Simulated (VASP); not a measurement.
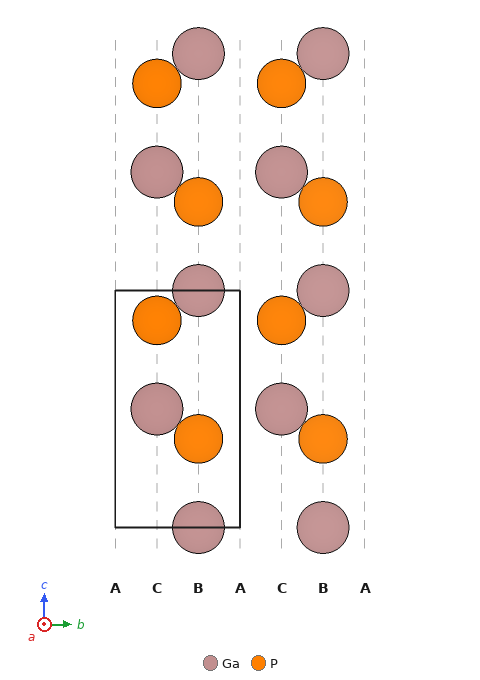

Projection along an edge of the hexagonal mesh, stacking direction c upwards. The dashed lines mark the three columns A (0, 0), B (1/3, 2/3) and C (2/3, 1/3). The sequence starts with the first layer at or above the cell's origin.

GaP: coordinates from a relaxation with VASP Kohn-Sham DFT of a periodic cell, revPBE, VASP PAW PBE potentials, recommended in VASP 6.6.1.

### Give the sequence of layers in one repeat, with element and column.

Ga(B) – P(B) – Ga(C) – P(C) (four layers in 6.43 Å).

### How are the P layers alone stacked?

P layers alone: BC, the hexagonal close-packed type.

### Which positions between or in the P layers do the other atoms fill?

Ga: two tetrahedral sites in each hexagonal cell.

### What short polytype symbol fits?

Polytype symbol 2H, the symbol of a tetrahedral polytype (number of double layers in the repeat and lattice).

Heights of the layers:

```
layer  atoms (column)  height (Å)  to next (Å)
    1           Ga(B)        0.00         2.41
    2            P(B)        2.41         0.81
    3           Ga(C)        3.22         2.41
    4            P(C)        5.62         0.81
```

Run time: the revPBE cell relaxation behind this (4 atoms in its input) needed 1.9 min of wall time on one MPI rank of Intel Xeon Platinum 8559C (Emerald Rapids). Command: `mpirun -np 1 vasp_std > vasp.out`. The host was shared with other jobs, which can slow a run.
